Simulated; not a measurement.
Co4NiSi8 (charge +1): single-point calculation

Co4NiSi8 (slab, 13 atoms in the cell, total charge +1), set up with DFT, PBEsol, plane waves, PAW.

The structure derives from an entry of the Crystallography Open Database.

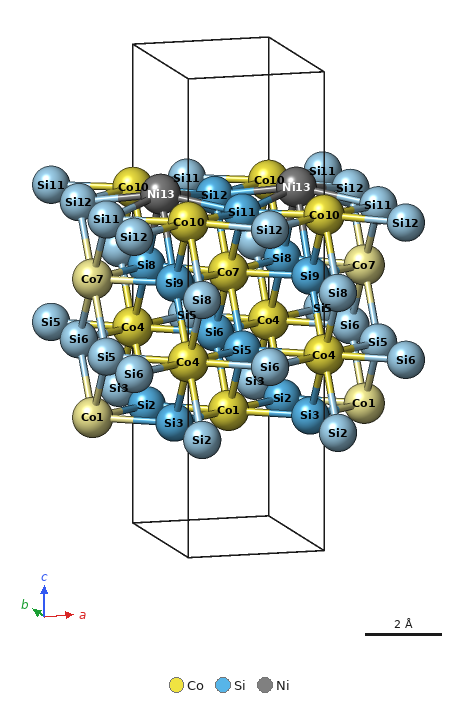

*The input geometry (ball-and-stick view of the cell of the calculation, with the vacuum cut short, seen slightly off an axis; neighbours outside the cell are drawn fainter; atoms are numbered from 1 in the order of the input). An atom can appear more than once, as a periodic image.*

The input:
```yaml
crystal:
  lattice:
    - [3.7565103964, 0.0, 0.0]
    - [0.0, 5.3125079497, 0.0]
    - [0.0, 0.0, 24.6347655945]
  atoms:
    - { symbol: Co, position: [0.5, 0.5, 0.3450408313] }
    - { symbol: Si, position: [0.0, 0.75, 0.3450408313] }
    - { symbol: Si, position: [0.0, 0.25, 0.3450408313] }
    - { symbol: Co, position: [0.0, 0.0, 0.4212849178] }
    - { symbol: Si, position: [0.5, 0.25, 0.4212849178] }
    - { symbol: Si, position: [0.5, 0.75, 0.4212849178] }
    - { symbol: Co, position: [0.5, 0.5, 0.4968790201] }
    - { symbol: Si, position: [0.0, 0.7520075772, 0.4984957587] }
    - { symbol: Si, position: [0.0, 0.2479924228, 0.4984957587] }
    - { symbol: Co, position: [0.0, 0.0, 0.5745077798] }
    - { symbol: Si, position: [0.5, 0.2493189577, 0.5717684648] }
    - { symbol: Si, position: [0.5, 0.7506810423, 0.5717684648] }
    - { symbol: Ni, position: [0.0, 0.5, 0.5861518783], spin: 2.0 }
basis:
  ecutwfc: 420
kpoints:
  mp_grid: { grid: [8, 6, 1] }
hamiltonian:
  xc: pbesol
scf:
  occupations: { method: tetrahedron_uncorrected }
  mixing: { preconditioner: kerker }
output:
  forces: true
  eigenvalues: true
  stress: true
magnetization:
  spin_polarized: true
efield:
  axis: 3
  dipole_correction: true
  ramp_width: 0.04
total_charge: 1
```

Machine: 4 threads of Arm Neoverse V2, 24 GiB of memory available, shared host.

Run as:
```bash
dft run input.yaml --threads 4 --pin off --max-ram 10240MiB --backend cpu --events-out ev --progress --plain --runs-dir out
```

The program's output:
```
Error: efield: with total_charge ≠ 0 without external_charges — the saw-weighted dipole of a charged cell depends on the ramp position (the isolated-slab reference a dipole correction restores does not exist for a charged slab), so the field energy is ill-defined under the jellium convention; neutralise the cell or drop the efield: block, which crystal.periodic lets a charged slab do
```

Outcome:

| quantity | value |
| --- | --- |
| outcome | refused by the program |

Diagnosis:

Settings noted for this run: scf.mixing.preconditioner set to kerker; total_charge set to 1; scf.occupations.width removed; scf.occupations.method set to tetrahedron_uncorrected (from gaussian). The program refused the input: “efield: with total_charge ≠ 0 without external_charges — the saw-weighted dipole of a charged cell depends on the ramp position (the isolated-slab reference a dipole correction restores does not exist for a charged slab), so the field energy is ill-defined under the jellium convention …”

Timing: the run behind this (13 atoms in its input) lasted 0.02 s of wall time on 4 threads of Arm Neoverse V2. The machine was shared with other jobs. The program was a development build.
